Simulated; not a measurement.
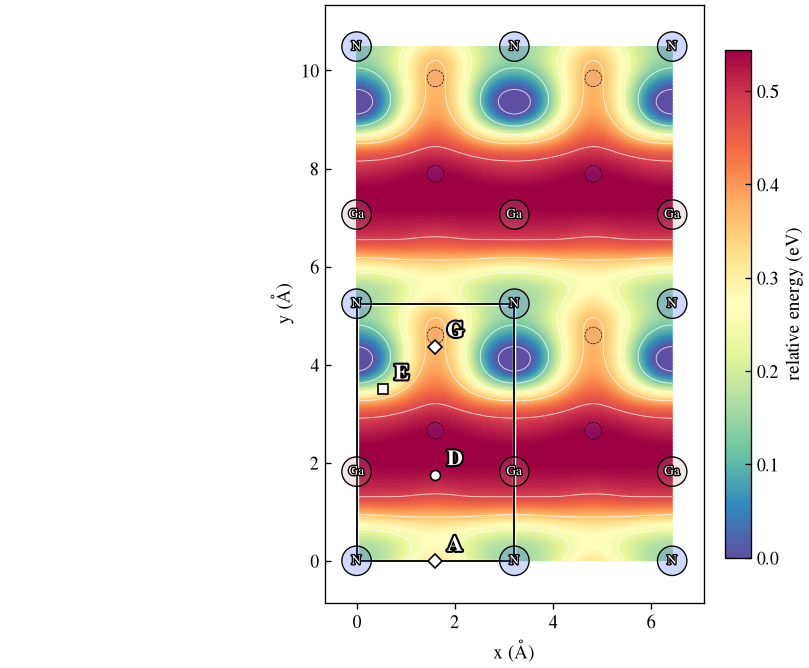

Mg on a GaN(100) slab cut from the P6_3mc phase, its upper half relaxed before the scan (16 atoms of substrate and one adsorbate in a 2 × 1 cell). Mg is moved over the surface cell; relaxed at each place: the height of the adsorbate's atoms; substrate rigid; the origin of the map has the adsorbate above N15. Places are given modulo a cell vector. The map is drawn in real space over the plane of the surface. The scan uses a 6 × 6 grid; 24 points were computed and 12 follow by symmetry. Places are given in fractions of the 1 × 1 surface cell. Energies are in eV, from the lowest grid point. Computed with DFT PBE, scalar-relativistic, plane waves, PAW. Settings: cutoff 420 eV, k-mesh 4×5×1, gaussian smearing 0.05 eV, no spin polarisation.

The picture shows a smooth colour map with a few white contour lines, labelled circles for the atoms of the top layer and small ones for the second layer, the outline of one cell of the 2 × 2 shown, lettered points. Between grid points the surface is interpolated.

> Is E the lowest point of the computed grid?

No. E lies 0.263 eV above the lowest grid point, which is at (0/6, 5/6) of the cell vectors [nearest 1 N at 2.12 Å].

> What kind of point is each of E, G: minimum, saddle, maximum or slope?

E: on a slope; G: saddle point. (In these two coordinates alone; a stationary point may lie a little off the grid point.)

PAW datasets: the set soft_1.

Time and hardware: the run behind this (17 atoms in its input) took 45 min on 4 threads of Arm Neoverse N1. The command was `dft run input.yaml --threads 4 --pin off --max-ram 12288MiB --backend cpu --events-out ev --progress --plain --runs-dir out`. The host was shared, so the time is rough. The program was a development build.
